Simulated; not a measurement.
This input was run:

```
crystal:
  lattice:
    - [2.4488173384, 0.0, 0.0]
    - [-1.2244086692, 2.1207380243, 0.0]
    - [0.0, 0.0, 24.9972549205]
  atoms:
    - { symbol: Ni, position: [0.6666666667, 0.3333333333, 0.3000329446], spin: 0.73 }
    - { symbol: Ni, position: [0.3333333333, 0.6666666667, 0.3800197667], spin: 0.73 }
    - { symbol: Ni, position: [0.0, 0.0, 0.4600065889], spin: 0.73 }
    - { symbol: Ni, position: [0.6666666667, 0.3333333333, 0.5399934111], spin: 0.73 }
    - { symbol: Ni, position: [0.3333333333, 0.6666666667, 0.6199802333], spin: 0.73 }
    - { symbol: Ni, position: [0.0, 0.0, 0.6999670554], spin: 0.73 }
basis:
  ecutwfc: 420
kpoints:
  mp_grid: { grid: [15, 15, 1] }
hamiltonian:
  xc: pbesol
scf:
  occupations: { method: gaussian, width: 0.1 }
output:
  forces: true
  stress: true
  eigenvalues: true
  populations: true
  write_density: true
  write_potential: true
  elf: true
  volumetric_format: npy
magnetization:
  spin_polarized: true
efield:
  axis: 3
  dipole_correction: true
  ramp_width: 0.04
```

Command:
```bash
dft run input.yaml --threads 2 --pin off --max-ram 5120MiB --backend cpu --events-out ev --progress --plain --runs-dir out
```

What does the potential across the slab give for the work function?

The work function is 5.24 eV on the top face and 5.23 eV on the bottom face. The two vacuum levels nearly agree, so the slab has next to no dipole along its normal. The outermost atoms are 10.0 Å apart, which leaves 15.0 Å of vacuum in a cell 25.0 Å high.

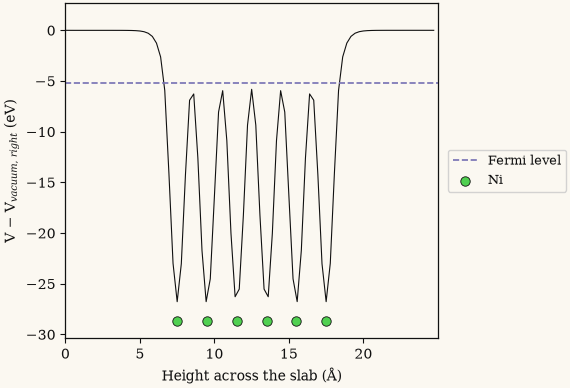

Plane-averaged electrostatic potential energy of an electron across the slab; circles at the bottom mark the heights of the atoms.

The PBEsol single point behind this (6 atoms in its input) took 51 s (wall time) on 2 threads of Arm Neoverse V2, with a peak memory of 0.64 GiB. The host was shared with other jobs. The program was a development build.
